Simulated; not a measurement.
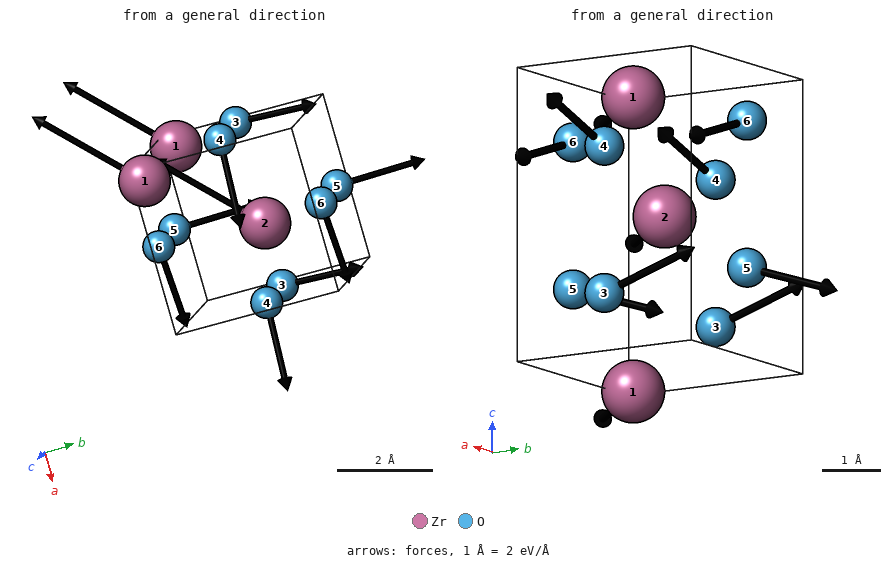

Drawn in the spheres-only manner and seen from two general directions. The frame is the simulation cell; atoms at its boundary are shown with their periodic copies. The arrows are the computed forces on the atoms.

System: ZrO2. Method used: unnamed code, DFT r2SCAN, scalar-relativistic, plane waves, PAW. It ran with 500 eV cutoff, 6×6×6 k-mesh, Gaussian smearing of 0.05 eV, no spin polarisation.

Judging by the arrows, is the geometry relaxed?

No. The atoms still feel forces of up to about 4.5 eV/Å, far above a usual threshold of 0.01 to 0.03 eV/Å.

Which atom carries the strongest force?

Zr1 and Zr2, about 4.5 eV/Å.

List the mean force on each species.

Mean magnitudes: about Zr 4.5 eV/Å, O 3.3 eV/Å.

Source of the structure: a structure as deposited in the Crystallography Open Database. The cell was then strained or its atoms displaced on purpose. The program was used for an electronic-structure calculation on it.

The r2SCAN single point behind this (6 atoms in its input) needed 36 s on one thread of Intel Xeon at 2.5 GHz (Skylake/Cascade Lake), with a peak memory of 0.49 GiB. The host was shared with other jobs. The program was a development build.
